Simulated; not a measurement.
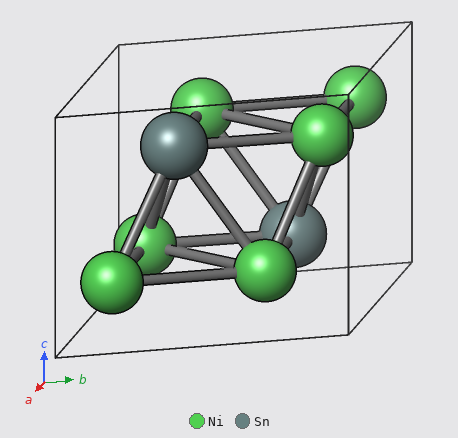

The image is a ball-and-stick drawing of a crystal, viewed slightly off an axis. Thin lines show the conventional unit cell, with boundary atoms drawn in all their periodic places. Cell: a = 5.25 Å, b = 5.25 Å, c = 4.21 Å, α = 90.00°, β = 90.00°, γ = 120.00°.

The cell started as a structure as deposited in the Crystallography Open Database. Earlier steps of the study may have refined or changed the cell and positions. The program was used for an electronic-structure calculation on it.

Q: Give a description of the structure.

A: The formula is Ni$_{3}$Sn. It takes space group P6_3/mmc (No. 194) on a primitive hexagonal lattice. One cell contains 6 Ni, 2 Sn, 8 atoms in all. About every Ni there are eight Ni and four Sn in a distorted anticuboctahedral arrangement (about 2.5 to 2.7 Å to Ni, 2.6 Å to Sn). Sn bonds to twelve Ni in an anticuboctahedral arrangement at about 2.6 Å. The bonds build a three-dimensional framework.

The numbers come from an electronic-structure code, DFT r2SCAN, scalar-relativistic, plane waves, PAW, using E_cut = 500 eV, 12×12×8 k-mesh, Gaussian smearing of 0.1 eV, no spin polarisation (a spin-restricted run, not always the ground state).

Q: Classify it as metallic or gapped, with the value.

A: No gap: in this calculation bands cross the Fermi level.

Q: How charged are the atoms, by the Bader scheme?

A: Ni -0.18 e; Sn +0.54 e.

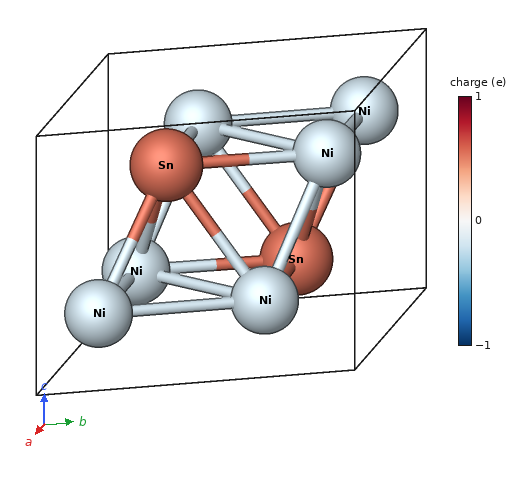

The atoms coloured by those charges. The run's cell of 8 atoms is drawn.

Q: Is this an equilibrium geometry for the method given?

A: Yes. All forces vanish to within 0.01 eV/Å. The pressure is 0.0 GPa, close to zero.

The r2SCAN single point behind this (8 atoms in its input) took 3.4 min of wall time on 2 threads of Arm Neoverse V2, with a peak memory of 1.9 GiB. Command: `dft run input.yaml --threads 2 --pin off --max-ram 5120MiB --backend cpu --events-out ev --progress --plain --runs-dir out`. The host was shared, so the time is rough. The program was a development build.
